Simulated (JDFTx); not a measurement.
# Run report: BaLiF$_{3}$, geometry relaxation (part 1 of 2)

- system: BaLiF$_{3}$ (Pm-3m, 5 atoms in the cell)
- method: Kohn-Sham DFT of a periodic cell, LDA, PseudoDojo-SR-LDA-0.4.1-standard, no spin polarisation (JDFTx 1.7.0 (patched build))

The structure derives from a Materials Project entry.

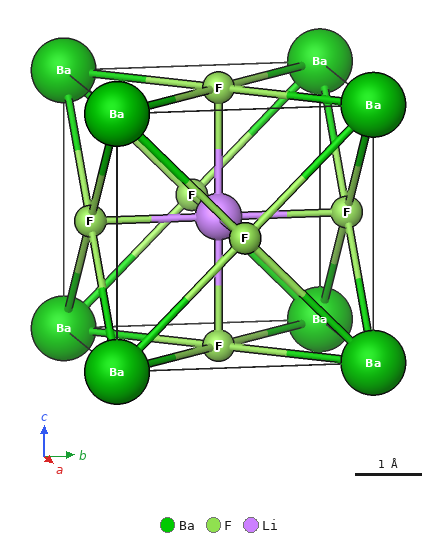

Fig. 1: The starting structure (ball-and-stick view of the cell of the calculation, seen slightly off an axis).

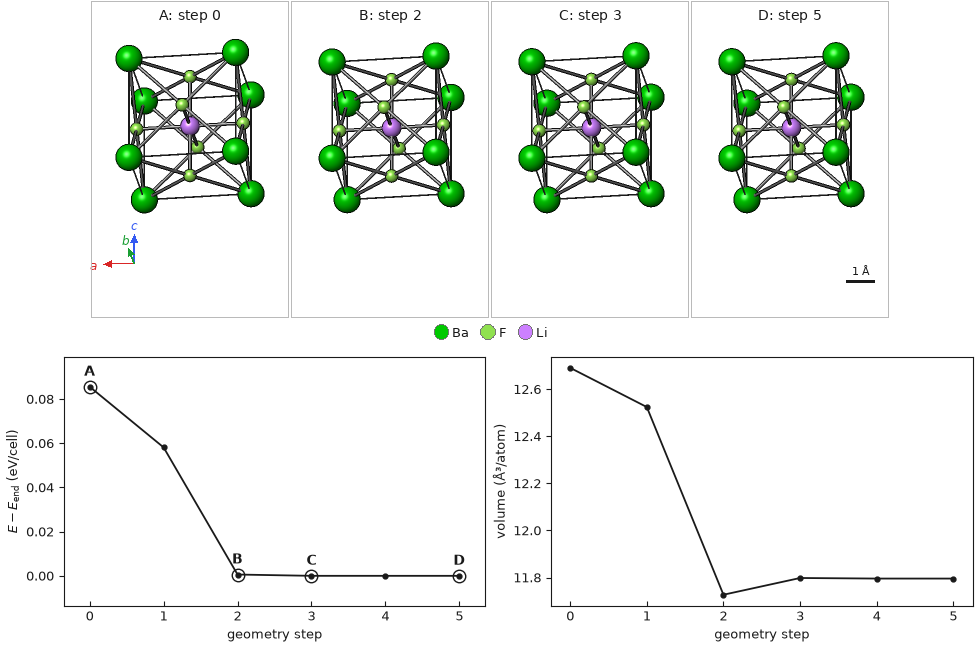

Fig. 2: Frames of the relaxation (ball-and-stick view of the cell of the calculation, seen at an oblique angle) above the curves, on which the letters mark them (steps are counted from 0).

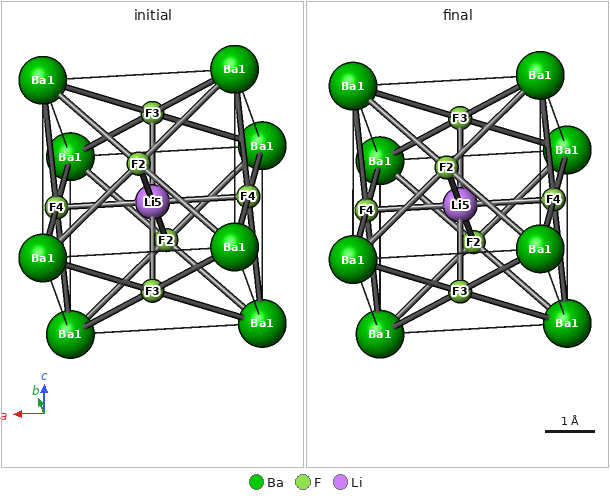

Fig. 3: Before (left) and after (right) the relaxation, at one scale (ball-and-stick view of the cell of the calculation, seen at an oblique angle). The energy falls by 85.6 meV per cell of the calculation in 5 geometry steps. All forces vanish by symmetry, so only the cell relaxes. The atoms keep their places relative to the cell (all moves are under 0.005 Å). Cell: a = b = c 3.989 → 3.893 Å (−2.4 %). Volume −7.1 %. Among the contacts that change: Ba1–F2 2.820 → 2.752 Å, F2–Li5 1.994 → 1.946 Å. The space group stays Pm-3m (No. 221). (Atoms are counted from 1 in the order of the input.)

These pictures come from the run below.

**The input**
```
lattice \
    3.9885816400     0.0000000000     0.0000000000 \
    0.0000000000     3.9885816400     0.0000000000 \
    0.0000000000     0.0000000000     3.9885816400
latt-scale 1.889726124626 1.889726124626 1.889726124626
coords-type Lattice
ion Ba     0.0000000000     0.0000000000     0.0000000000 1
ion F      0.5000000000     0.0000000000     0.5000000000 1
ion F      0.5000000000     0.5000000000     0.0000000000 1
ion F      0.0000000000     0.5000000000     0.5000000000 1
ion Li     0.5000000000     0.5000000000     0.5000000000 1

ion-species pseudo/Ba.upf
ion-species pseudo/F.upf
ion-species pseudo/Li.upf
elec-cutoff 42 336
elec-ex-corr lda-PW
kpoint-folding 7 7 7
elec-smearing Fermi 0.0018374661
elec-n-bands 24
electronic-SCF nIterations 100 energyDiffThreshold 1e-09
electronic-minimize nIterations 30 energyDiffThreshold 1e-7
forces-output-coords Cartesian
lattice-minimize nIterations 40 energyDiffThreshold 1e-6

dump-name run.$VAR
dump End Ecomponents EigStats BandEigs Kpoints Forces Stress
```

Launch command:
```bash
jdftx -c 2 -i BaLiF3.in -o BaLiF3.out
```

**Log**
```
*************** JDFTx 1.7.0 (patched build) ***************

Input parsed successfully to the following command list (including defaults):
[... the input with its defaults ...]

---------- Setting up symmetries ----------

Found 48 point-group symmetries of the bravais lattice
Found 48 space-group symmetries with basis
Applied RMS atom displacement 0 bohrs to make symmetries exact.

---------- Initializing the Grid ----------
R =
[      7.53733            0            0  ]
[            0      7.53733            0  ]
[            0            0      7.53733  ]
unit cell volume = 428.205
G =
[   0.833609          0          0  ]
[          0   0.833609          0  ]
[          0          0   0.833609  ]
Minimum fftbox size, Smin = [  64  64  64  ]
Chosen fftbox size, S = [  64  64  64  ]

---------- Initializing tighter grid for wavefunction operations ----------
R =
[      7.53733            0            0  ]
[            0      7.53733            0  ]
[            0            0      7.53733  ]
unit cell volume = 428.205
G =
[   0.833609          0          0  ]
[          0   0.833609          0  ]
[          0          0   0.833609  ]
Minimum fftbox size, Smin = [  44  44  44  ]
Chosen fftbox size, S = [  48  48  48  ]

---------- Exchange Correlation functional ----------
Initalized Slater LDA exchange.
Initalized Perdew-Wang LDA correlation.

---------- Setting up pseudopotentials ----------
Width of ionic core gaussian charges (only for fluid interactions / plotting) set to 0

Reading pseudopotential file 'pseudo/Ba.upf':
  'Ba' pseudopotential, 'SLA  PW   NOGX NOGC' functional
  Generated using ONCVPSP code by D. R. Hamann
  10 valence electrons, 3 orbitals, 6 projectors, 1001 radial grid points, with lMax = 2
    5S    l: 0   occupation:  2.0   eigenvalue: -1.242308
    5P    l: 1   occupation:  6.0   eigenvalue: -0.691075
    6S    l: 0   occupation:  2.0   eigenvalue: -0.123018
  Core radius for overlap checks: 2.08 bohrs.

Reading pseudopotential file 'pseudo/F.upf':
  'F' pseudopotential, 'SLA  PW   NOGX NOGC' functional
  Generated using ONCVPSP code by D. R. Hamann
  7 valence electrons, 2 orbitals, 5 projectors, 824 radial grid points, with lMax = 2
    2S    l: 0   occupation:  2.0   eigenvalue: -1.089583
    2P    l: 1   occupation:  5.0   eigenvalue: -0.415093
  Core radius for overlap checks: 1.56 bohrs.

Reading pseudopotential file 'pseudo/Li.upf':
  'Li' pseudopotential, 'SLA  PW   NOGX NOGC' functional
  Generated using ONCVPSP code by D. R. Hamann
  3 valence electrons, 2 orbitals, 4 projectors, 1001 radial grid points, with lMax = 1
    1S    l: 0   occupation:  2.0   eigenvalue: -1.878377
    2S    l: 0   occupation:  1.0   eigenvalue: -0.105608
  Core radius for overlap checks: 1.34 bohrs.

Initialized 3 species with 5 total atoms.

Folded 1 k-points by 7x7x7 to 343 k-points.

---------- Setting up k-points, bands, fillings ----------
Reduced to 20 k-points under symmetry.
Computing the number of bands and number of electrons
Calculating initial fillings.
nElectrons:  34.000000   nBands: 24   nStates: 20

----- Setting up reduced wavefunction bases (one per k-point) -----
average nbasis = 5566.580 , ideal nbasis = 5566.984

---------- Setting up ewald sum ----------
Optimum gaussian width for ewald sums = 2.299495 bohr.
Real space sum over 729 unit cells with max indices [  4  4  4  ]
Reciprocal space sum over 2197 terms with max indices [  6  6  6  ]

---------- Allocating electronic variables ----------
Initializing wave functions:  linear combination of atomic orbitals
Note: number of bands (24) exceeds available atomic orbitals (19)
Ba pseudo-atom occupations:   s ( 2 2 )  p ( 6 )
F pseudo-atom occupations:   s ( 2 )  p ( 5 )
Li pseudo-atom occupations:   s ( 2 1 )
	FillingsUpdate:  mu: +0.430045117  nElectrons: 34.000000
LCAOMinimize: Iter:   0  F: -105.1004563797566789  |grad|_K:  5.896e-03  alpha:  1.000e+00
	FillingsUpdate:  mu: +0.324215663  nElectrons: 34.000000
LCAOMinimize: Iter:   1  F: -105.2341570136300959  |grad|_K:  9.271e-04  alpha:  5.021e-01  linmin: -3.305e-01  cgtest:  8.220e-01
LCAOMinimize: Encountered beta<0, resetting CG.
[... 8 lines of inner loops ...]
	FillingsUpdate:  mu: +0.300000000  nElectrons: 34.000000
LCAOMinimize: Iter:   6  F: -105.2368390270321186  |grad|_K:  5.628e-09  alpha:  8.587e-01  linmin: -9.560e-02  cgtest:  5.820e-01
LCAOMinimize: Encountered beta<0, resetting CG.
LCAOMinimize: Converged (|Delta F|<1.000000e-06 for 2 iters).

--------- Lattice Minimization ---------

-------- Electronic minimization -----------
Will mix electronic density at each iteration.
	FillingsUpdate:  mu: +0.300000000  nElectrons: 34.000000
	FillingsUpdate:  mu: +0.297544301  nElectrons: 34.000000
SCF: Cycle:  0   F: -105.252240526210443   dF: -1.540e-02   |Residual|: 4.345e-01   |deigs|: 1.535e-01
	FillingsUpdate:  mu: +0.208075756  nElectrons: 34.000000
SCF: Cycle:  1   F: -105.418042468974420   dF: -1.658e-01   |Residual|: 6.738e-02   |deigs|: 6.152e-02
	FillingsUpdate:  mu: +0.218062085  nElectrons: 34.000000
SCF: Cycle:  2   F: -105.420332158714615   dF: -2.290e-03   |Residual|: 2.091e-02   |deigs|: 7.142e-03
	FillingsUpdate:  mu: +0.222264829  nElectrons: 34.000000
SCF: Cycle:  3   F: -105.420310567870615   dF: +2.159e-05   |Residual|: 1.515e-02   |deigs|: 2.934e-03
	FillingsUpdate:  mu: +0.220031859  nElectrons: 34.000000
SCF: Cycle:  4   F: -105.420480130050464   dF: -1.696e-04   |Residual|: 4.583e-03   |deigs|: 1.510e-03
	FillingsUpdate:  mu: +0.219101372  nElectrons: 34.000000
SCF: Cycle:  5   F: -105.420493794970582   dF: -1.366e-05   |Residual|: 2.006e-03   |deigs|: 6.293e-04
	FillingsUpdate:  mu: +0.219280499  nElectrons: 34.000000
SCF: Cycle:  6   F: -105.420495977891619   dF: -2.183e-06   |Residual|: 1.069e-03   |deigs|: 1.214e-04
	FillingsUpdate:  mu: +0.219336490  nElectrons: 34.000000
SCF: Cycle:  7   F: -105.420496367827312   dF: -3.899e-07   |Residual|: 6.984e-04   |deigs|: 4.426e-05
	FillingsUpdate:  mu: +0.219430718  nElectrons: 34.000000
SCF: Cycle:  8   F: -105.420496679635818   dF: -3.118e-07   |Residual|: 3.048e-05   |deigs|: 6.919e-05
	FillingsUpdate:  mu: +0.219449654  nElectrons: 34.000000
SCF: Cycle:  9   F: -105.420496683679914   dF: -4.044e-09   |Residual|: 1.133e-04   |deigs|: 2.012e-05
	FillingsUpdate:  mu: +0.219448412  nElectrons: 34.000000
SCF: Cycle: 10   F: -105.420496682413898   dF: +1.266e-09   |Residual|: 1.208e-04   |deigs|: 1.056e-05
	FillingsUpdate:  mu: +0.219429450  nElectrons: 34.000000
SCF: Cycle: 11   F: -105.420496689774922   dF: -7.361e-09   |Residual|: 9.923e-06   |deigs|: 1.832e-05
	FillingsUpdate:  mu: +0.219428522  nElectrons: 34.000000
SCF: Cycle: 12   F: -105.420496689930943   dF: -1.560e-10   |Residual|: 5.192e-06   |deigs|: 1.014e-05
	FillingsUpdate:  mu: +0.219430224  nElectrons: 34.000000
SCF: Cycle: 13   F: -105.420496689927575   dF: +3.368e-12   |Residual|: 6.922e-06   |deigs|: 7.595e-06
	FillingsUpdate:  mu: +0.219429827  nElectrons: 34.000000
SCF: Cycle: 14   F: -105.420496689947413   dF: -1.984e-11   |Residual|: 3.818e-06   |deigs|: 1.624e-05
	FillingsUpdate:  mu: +0.219429426  nElectrons: 34.000000
SCF: Cycle: 15   F: -105.420496689958270   dF: -1.086e-11   |Residual|: 1.240e-06   |deigs|: 6.480e-06
SCF: Converged (|Delta E|<1.000000e-09 for 2 iters).

Setting wave functions to eigenvectors of Hamiltonian
# Lattice vectors:
R =
[      7.53733            0            0  ]
[            0      7.53733            0  ]
[            0            0      7.53733  ]
unit cell volume = 428.205

# Strain tensor in Cartesian coordinates:
[            0            0            0  ]
[            0            0            0  ]
[            0            0            0  ]

# Stress tensor in Cartesian coordinates [Eh/a0^3]:
[  0.000194436            0            0  ]
[            0  0.000194436            0  ]
[            0            0  0.000194436  ]

# Ionic positions in lattice coordinates:
ion Ba   0.000000000000000   0.000000000000000   0.000000000000000 1
ion F   0.500000000000000   0.000000000000000   0.500000000000000 1
ion F   0.500000000000000   0.500000000000000   0.000000000000000 1
ion F   0.000000000000000   0.500000000000000   0.500000000000000 1
ion Li   0.500000000000000   0.500000000000000   0.500000000000000 1

# Forces in Cartesian coordinates:
force Ba   0.000000000000000   0.000000000000000   0.000000000000000 1
force F   0.000000000000000   0.000000000000000   0.000000000000000 1
force F  -0.000000000000000   0.000000000000000   0.000000000000000 1
force F   0.000000000000000   0.000000000000000  -0.000000000000000 1
force Li   0.000000000000000  -0.000000000000000   0.000000000000000 1

# Energy components:
   Eewald =      -79.7678121706317569
       EH =       25.2590488525900092
     Eloc =      -81.3497491911931547
      Enl =       -9.1300072693176375
      Exc =      -24.6036856094018361
 Exc_core =        3.9974550743730681
       KE =       60.1742536236230308
-------------------------------------
     Etot =     -105.4204966899582701
       TS =        0.0000000000000057
-------------------------------------
        F =     -105.4204966899582701

LatticeMinimize: Iter:   0  F: -105.420496689958270  |grad|_K:  1.913e-02

#--- Lowdin population analysis ---
# oxidation-state Ba +1.838
# oxidation-state F -0.743 -0.743 -0.743
# oxidation-state Li +0.685

-------- Electronic minimization -----------
Will mix electronic density at each iteration.
	FillingsUpdate:  mu: +0.219429426  nElectrons: 34.000000
	FillingsUpdate:  mu: +0.220663852  nElectrons: 34.000000
SCF: Cycle:  0   F: -105.420845208868343   dF: -1.768e-05   |Residual|: 3.171e-03   |deigs|: 9.909e-05
	FillingsUpdate:  mu: +0.221292280  nElectrons: 34.000000
SCF: Cycle:  1   F: -105.420852867054919   dF: -7.658e-06   |Residual|: 2.890e-04   |deigs|: 4.214e-04
	FillingsUpdate:  mu: +0.221267710  nElectrons: 34.000000
SCF: Cycle:  2   F: -105.420853006891463   dF: -1.398e-07   |Residual|: 9.741e-05   |deigs|: 2.122e-05
	FillingsUpdate:  mu: +0.221256594  nElectrons: 34.000000
SCF: Cycle:  3   F: -105.420853022415585   dF: -1.552e-08   |Residual|: 5.430e-05   |deigs|: 1.238e-05
	FillingsUpdate:  mu: +0.221246634  nElectrons: 34.000000
SCF: Cycle:  4   F: -105.420853025496228   dF: -3.081e-09   |Residual|: 1.296e-05   |deigs|: 8.060e-06
	FillingsUpdate:  mu: +0.221247626  nElectrons: 34.000000
SCF: Cycle:  5   F: -105.420853026044213   dF: -5.480e-10   |Residual|: 3.534e-06   |deigs|: 4.287e-06
	FillingsUpdate:  mu: +0.221248022  nElectrons: 34.000000
SCF: Cycle:  6   F: -105.420853026132761   dF: -8.855e-11   |Residual|: 3.088e-06   |deigs|: 1.468e-06
SCF: Converged (|Delta E|<1.000000e-09 for 2 iters).

Setting wave functions to eigenvectors of Hamiltonian
LatticeMinimize: 	Wolfe criterion not satisfied: alpha: 1  (E-E0)/|gdotd0|: -0.973455  gdotd/gdotd0: 0.945099 (taking cubic step)

-------- Electronic minimization -----------
Will mix electronic density at each iteration.
	FillingsUpdate:  mu: +0.221248022  nElectrons: 34.000000
	FillingsUpdate:  mu: +0.223725563  nElectrons: 34.000000
SCF: Cycle:  0   F: -105.421474634911789   dF: -7.242e-05   |Residual|: 6.334e-03   |deigs|: 3.966e-04
	FillingsUpdate:  mu: +0.224975631  nElectrons: 34.000000
SCF: Cycle:  1   F: -105.421504791455220   dF: -3.016e-05   |Residual|: 5.703e-04   |deigs|: 8.378e-04
	FillingsUpdate:  mu: +0.224926440  nElectrons: 34.000000
SCF: Cycle:  2   F: -105.421505340754038   dF: -5.493e-07   |Residual|: 1.810e-04   |deigs|: 4.134e-05
	FillingsUpdate:  mu: +0.224908364  nElectrons: 34.000000
SCF: Cycle:  3   F: -105.421505391398085   dF: -5.064e-08   |Residual|: 1.137e-04   |deigs|: 2.173e-05
	FillingsUpdate:  mu: +0.224886785  nElectrons: 34.000000
SCF: Cycle:  4   F: -105.421505403162101   dF: -1.176e-08   |Residual|: 2.421e-05   |deigs|: 1.734e-05
	FillingsUpdate:  mu: +0.224891157  nElectrons: 34.000000
SCF: Cycle:  5   F: -105.421505405307755   dF: -2.146e-09   |Residual|: 7.542e-06   |deigs|: 6.767e-06
	FillingsUpdate:  mu: +0.224891465  nElectrons: 34.000000
SCF: Cycle:  6   F: -105.421505405617395   dF: -3.096e-10   |Residual|: 5.626e-06   |deigs|: 9.498e-07
	FillingsUpdate:  mu: +0.224890101  nElectrons: 34.000000
SCF: Cycle:  7   F: -105.421505405705858   dF: -8.846e-11   |Residual|: 1.575e-06   |deigs|: 1.282e-06
SCF: Converged (|Delta E|<1.000000e-09 for 2 iters).

Setting wave functions to eigenvectors of Hamiltonian
# Lattice vectors:
R =
[      7.50422            0            0  ]
[            0      7.50422            0  ]
[            0            0      7.50422  ]
unit cell volume = 422.588

# Strain tensor in Cartesian coordinates:
[  -0.00439229            0            0  ]
[            0  -0.00439229            0  ]
[            0            0  -0.00439229  ]

# Stress tensor in Cartesian coordinates [Eh/a0^3]:
[  0.000164286            0            0  ]
[            0  0.000164286            0  ]
[            0            0  0.000164286  ]

# Ionic positions in lattice coordinates:
ion Ba   0.000000000000000  -0.000000000000000   0.000000000000000 1
ion F   0.500000000000000   0.000000000000000   0.500000000000000 1
ion F   0.500000000000000   0.500000000000000   0.000000000000000 1
ion F  -0.000000000000000   0.500000000000000   0.500000000000000 1
ion Li   0.500000000000000   0.500000000000000   0.500000000000000 1

# Forces in Cartesian coordinates:
force Ba  -0.000000000000000  -0.000000000000000  -0.000000000000000 1
force F   0.000000000000000  -0.000000000000000  -0.000000000000000 1
force F  -0.000000000000000  -0.000000000000000  -0.000000000000000 1
force F   0.000000000000000  -0.000000000000000  -0.000000000000000 1
force Li  -0.000000000000000   0.000000000000000  -0.000000000000000 1

# Energy components:
   Eewald =      -80.1197210068475556
       EH =       25.0899239337884730
     Eloc =      -80.8484330153418682
      Enl =       -9.1346949314423025
      Exc =      -24.6158895104829831
 Exc_core =        3.9974550805663318
       KE =       60.2098540440540546
-------------------------------------
     Etot =     -105.4215054057058580
       TS =        0.0000000000000055
-------------------------------------
        F =     -105.4215054057058580

LatticeMinimize: Iter:   1  F: -105.421505405705858  |grad|_K:  1.595e-02  alpha:  3.000e+00  linmin: -1.000e+00
```
